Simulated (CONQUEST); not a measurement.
**Geometry relaxation of CdSe (part 2 of 2)**

The same run, continued: CdSe (Immm, 4 atoms in the cell); Kohn-Sham DFT of a periodic cell, PBEsol, PseudoDojo NC PBEsol, spin-polarised (CONQUEST 1.3); 3×3×2 k-mesh, fermi-dirac of 0.1 eV, collinear spins. The structure derives from a Materials Project entry. The settings are looser than a standard set-up, so the numbers are not reference values.

Geometry of the input (Å; fractional positions):
```
4.0823  0.0000  0.0000
0.0000  4.0380  0.0000
0.0000  0.0000  5.7601
Cd 0.0000  0.0000  0.0000
Cd 0.5000  0.5000  0.5000
Se 0.0000  0.0000  0.5000
Se 0.5000  0.5000  0.0000
```

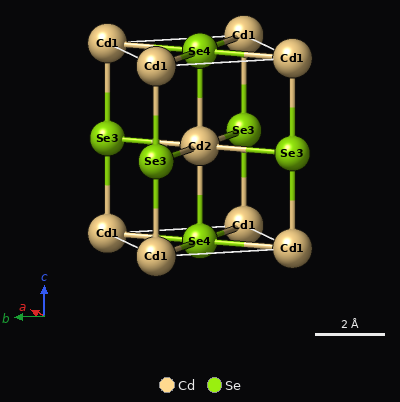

*The geometry at step 2 of the log (ball-and-stick view of the cell of the calculation, seen at an oblique angle; atoms are numbered from 1 in the order of the input).*

The program's output, continued:
```
      PulayMixSC: Starting Pulay mixing, A_up =  0.300 A_dn =  0.300
      PulayMixSC: Spin populations are to be relaxed.
      PulayMixSC: with wave dependent metric, q1 =  0.100
          Harris-Foulkes Energy            :      -592.480348671514434 Ha
          Free Energy (E-TS)               :      -592.482806020222597 Ha
      PulayMixSC: Pulay iteration     1 residual:              0.32732E-06
      PulayMixSC: reached SCF residual of  0.32732E-06 after      1 iterations
      | Number of electrons (u/d)=        36.000000       36.000000
      | GS Energy as E-(1/2)TS   =      -592.481577345868573 Ha
      | Free Energy as E-TS      =      -592.482806020222597 Ha
      |* Harris-Foulkes energy   =      -592.480348671514434 Ha
      |* DFT total energy        =      -592.480348669302771 Ha
      get_E_and_F: Change in energy during last step of electronic optimisation: -0.56339E-06
      PulayMixSC: Starting Pulay mixing, A_up =  0.300 A_dn =  0.300
      PulayMixSC: Spin populations are to be relaxed.
      PulayMixSC: with wave dependent metric, q1 =  0.100
          Harris-Foulkes Energy            :      -592.480348437472799 Ha
          Free Energy (E-TS)               :      -592.482805970742902 Ha
      PulayMixSC: Pulay iteration     1 residual:              0.68957E-06
      PulayMixSC: reached SCF residual of  0.68957E-06 after      1 iterations
      | Number of electrons (u/d)=        36.000000       36.000000
      | GS Energy as E-(1/2)TS   =      -592.481577204107793 Ha
      | Free Energy as E-TS      =      -592.482805970742902 Ha
      |* Harris-Foulkes energy   =      -592.480348437472799 Ha
      |* DFT total energy        =      -592.480348427312038 Ha
      get_E_and_F: Change in energy during last step of electronic optimisation:  0.23404E-06

      safemin_full: Interpolating minimum

      PulayMixSC: Starting Pulay mixing, A_up =  0.300 A_dn =  0.300
      PulayMixSC: Spin populations are to be relaxed.
      PulayMixSC: with wave dependent metric, q1 =  0.100
          Harris-Foulkes Energy            :      -592.480348883297665 Ha
          Free Energy (E-TS)               :      -592.482806280931527 Ha
      PulayMixSC: Pulay iteration     1 residual:              0.55357E-06
      PulayMixSC: reached SCF residual of  0.55357E-06 after      1 iterations
      | Number of electrons (u/d)=        36.000000       36.000000
      | GS Energy as E-(1/2)TS   =      -592.481577582114596 Ha
      | Free Energy as E-TS      =      -592.482806280931527 Ha
      |* Harris-Foulkes energy   =      -592.480348883297665 Ha
      |* DFT total energy        =      -592.480348876029893 Ha

      force: Forces on atoms (Ha/a0)
      force:  Atom   X              Y              Z
      force:     1   0.0000202660   0.0000005653  -0.0001804257
      force:     2  -0.0000075379   0.0000001593  -0.0001755310
      force:     3  -0.0000784460  -0.0000001367  -0.0001896623
      force:     4  -0.0000833699  -0.0000002526  -0.0001895864

      force: Maximum force :        0.00018966(Ha/a0) on atom         3 in z direction
      force: Force Residual:        0.00019291 Ha/a0
      force: Total stress:          0.03188798    -0.09867261    -0.03761106 GPa
      force: Average pressure:      0.03479857 GPa

      get_E_and_F: Change in energy during last step of electronic optimisation: -0.59248E+03

WARNING: Electronic structure dE is similar to atom movement dE; increase tolerance   -592.480348883298     -0.000001660148

      safemin_full: exit after    4 iterations with enthalpy     -592.4803488833 Ha

      Simulation cell dimensions:     8.0788 a0 x     7.9834 a0 x    10.6419 a0

      Atomic coordinates (a0)
         Atom         X         Y         Z  Species
            1    8.0785    7.9834    0.0038        1
            2    4.0393    3.9917    5.3248        2
            3    8.0788    0.0000    5.3221        3
            4    4.0394    3.9917    0.0011        3

    GeomOpt - Iter:    4 MaxF:   0.00018966 Ha/a0 H:    -592.48034888 Ha MaxS:   0.09867261 GPa/
    Force Residual:              0.00019291 Ha/a0
    Maximum force:               0.00018966 Ha/a0
    Force tolerance:             0.00050000 Ha/a0
    Maximum stress:              0.09867261 GPa
    Stress tolerance:            0.20000000 GPa
    Change in stress:            0.00299125 GPa
    Enthalpy change:            -0.00000166 Ha
    Enthalpy tolerance:          0.00001000 Ha

    GeomOpt converged in    4 iterations
    full_cg_run: Maximum stress below threshold:            0.09867261 GPa
    full_cg_run: Maximum force below threshold:             0.00018966 Ha/a0

    BIBLIOGRAPHY: Please consider citing the following references in the conquest.bib file

    CONQUEST:         Bowler2002pt, Miyazaki2004, Nakata2020
    Basis:            Bowler2019
    DM:               Bowler:2006xr
    Pseudopotentials: Hamann2013, Bowler2019
    Cell optimisation:Pfrommer1997
    XC references from LibXC:

    Warnings written to file Conquest_warnings; please check
```

File coords.dat:
```
    7.7143911640     0.0000000000     0.0000000000
    0.0000000000     7.6307764522     0.0000000000
    0.0000000000     0.0000000000    10.8849755457
4
  0.0000000000   0.0000000000   0.0000000000 1 T T T
  0.5000000000   0.5000000000   0.5000000000 2 T T T
  0.0000000000   0.0000000000   0.5000000000 3 T T T
  0.5000000000   0.5000000000   0.0000000000 3 T T T
```

File coord_next.dat:
```
      8.07881387398710515      0.00000000000000000      0.00000000000000000
      0.00000000000000000      7.98338828790102450      0.00000000000000000
      0.00000000000000000      0.00000000000000000     10.64194474824520853
       4
      0.99996454727785578      0.99999885609916905      0.00035995224108094     1  T  T  T
      0.49998352173571148      0.50000048915025230      0.50035993648465393     2  T  T  T
      0.99999927837450497      0.00000000329599808      0.50010769457886051     3  T  T  T
      0.49999930982259966      0.49999999624798053      0.00010768046681360     3  T  T  T
```

Trajectory as extended XYZ (Å, eV, eV/Å), 5 frames, from step=0 to step=4:
```
4
Lattice="4.0823 0.0000 0.0000 0.0000 4.0380 0.0000 0.0000 0.0000 5.7601" Properties=species:S:1:pos:R:3:forces:R:3 step=0 energy=-16122.07508
Cd    0.0000    0.0000    0.0000    0.0000   0.0000   0.0000
Cd    2.0411    2.0190    2.8800    0.0000   0.0000   0.0000
Se    0.0000    0.0000    2.8800    0.0000   0.0000   0.0000
Se    2.0411    2.0190    0.0000    0.0000   0.0000   0.0000
4
Lattice="4.2700 0.0000 0.0000 0.0000 4.2165 0.0000 0.0000 0.0000 5.7623" Properties=species:S:1:pos:R:3:forces:R:3 step=1 energy=-16122.19374
Cd    0.0000    0.0000    0.0000    0.0000   0.0000   0.0000
Cd    2.1350    2.1083    2.8812    0.0000   0.0000   0.0000
Se    0.0000    0.0000    2.8812    0.0000   0.0000   0.0000
Se    2.1350    2.1083    0.0000    0.0000   0.0000   0.0000
4
Lattice="4.2753 0.0000 0.0000 0.0000 4.2240 0.0000 0.0000 0.0000 5.6350" Properties=species:S:1:pos:R:3:forces:R:3 step=2 energy=-16122.21133
Cd    0.0000    0.0000    0.0000   -0.0050  -0.0002   0.1522
Cd    2.1377    2.1120    2.8175   -0.0055   0.0002   0.1522
Se    0.0000    0.0000    2.8175    0.0000   0.0000   0.0000
Se    2.1377    2.1120    0.0000    0.0000   0.0000   0.0000
4
Lattice="4.2753 0.0000 0.0000 0.0000 4.2243 0.0000 0.0000 0.0000 5.6317" Properties=species:S:1:pos:R:3:forces:R:3 step=3 energy=-16122.21157
Cd    4.2753    4.2243    0.0029   -0.0039  -0.0001  -0.0312
Cd    2.1376    2.1122    2.8188   -0.0001   0.0000  -0.0312
Se    0.0000    0.0000    2.8158   -0.0001   0.0000   0.0154
Se    2.1377    2.1122    0.0000   -0.0001   0.0000   0.0154
4
Lattice="4.2751 0.0000 0.0000 0.0000 4.2246 0.0000 0.0000 0.0000 5.6315" Properties=species:S:1:pos:R:3:forces:R:3 step=4 energy=-16122.21162
Cd    4.2750    4.2246    0.0020    0.0010   0.0000  -0.0093
Cd    2.1375    2.1123    2.8178   -0.0004   0.0000  -0.0090
Se    4.2751    0.0000    2.8163   -0.0040   0.0000  -0.0098
Se    2.1376    2.1123    0.0006   -0.0043   0.0000  -0.0097
```

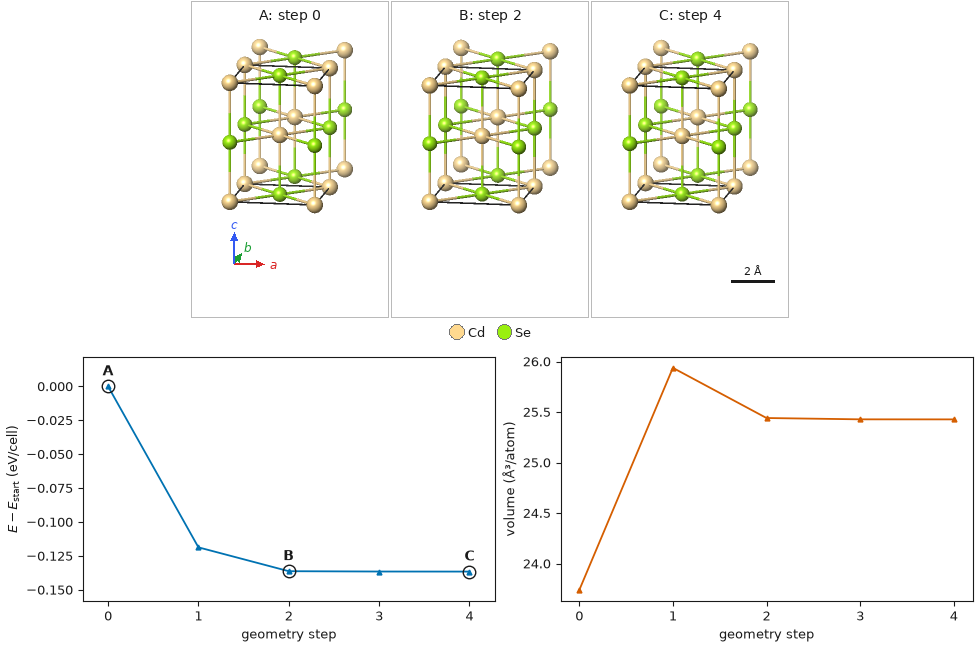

*Frames of the relaxation (ball-and-stick view of the cell of the calculation, repeated 1 × 2 × 1, seen slightly off an axis) above the curves, on which the letters mark them (steps are counted from 0).*

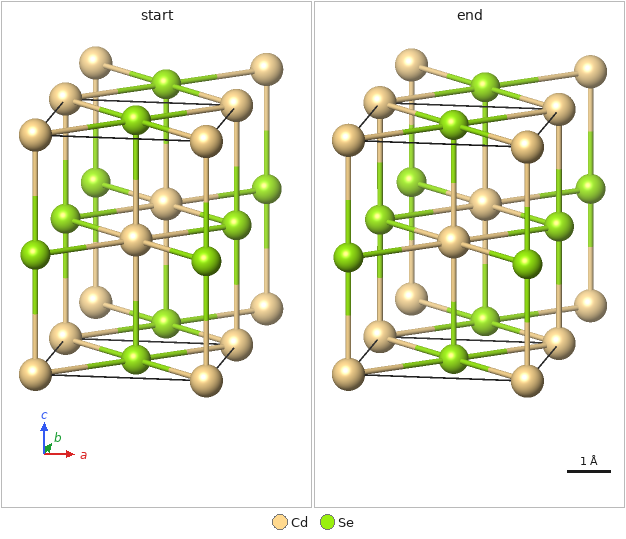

*Before (left) and after (right) the relaxation, at one scale (ball-and-stick view of the cell of the calculation, repeated 1 × 2 × 1, seen slightly off an axis).*

The atoms keep their places relative to the cell (all moves are under 0.005 Å). The volume changes by +7.1 %, with a 4.082 → 4.275 Å (+4.7 %), b 4.038 → 4.225 Å (+4.6 %), c 5.760 → 5.631 Å (−2.2 %). Among the contacts that change: Cd1–Se4 2.871 → 3.005 Å, Cd1–Se3 2.880 → 2.814 Å. The space group stays Immm (No. 71). Over 4 geometry steps the energy falls by 0.137 eV per cell of the calculation. (Atoms are counted from 1 in the order of the input.)

Key numbers:

| quantity | value |
| --- | --- |
| outcome | converged |
| space group (tolerance 0.01 Å) | Immm (71) |
| electrons treated | 72 |
| free energy | −16122.2785 eV |
| Fermi energy | −3.549 eV |
| gap on the k-point mesh | none (metallic) |
| net moment of the cell | 0.00 μB |
| pressure | 0.03 GPa |
| final volume | 101.71 Å³ |
| largest force (length of the vector) at the end | 0.011 eV/Å |
| final cell | a = 4.275 Å, b = 4.225 Å, c = 5.631 Å, α = 90.00°, β = 90.00°, γ = 90.00° |

Notes:

Settings noted for this run: SC.WaveDependentMetric set to T. The settings depart from the standard set-up of this series, which can bear on the numbers. Further notes kept with the run: full_cg_run:: Maximum force below threshold; consider only optimising cell; safemin_full:: Electronic structure dE is similar to atom movement dE; increase tolerance -592.480348108124 -0.000000884975; safemin_full:: Electronic structure dE is similar to atom movement dE; increase tolerance -592.480348883298 -0.000001660148. Points of doubt noted for this run: small atomic basis.

Hardware: one thread of Intel Xeon Platinum 8375C (Ice Lake). The host was shared with other jobs.
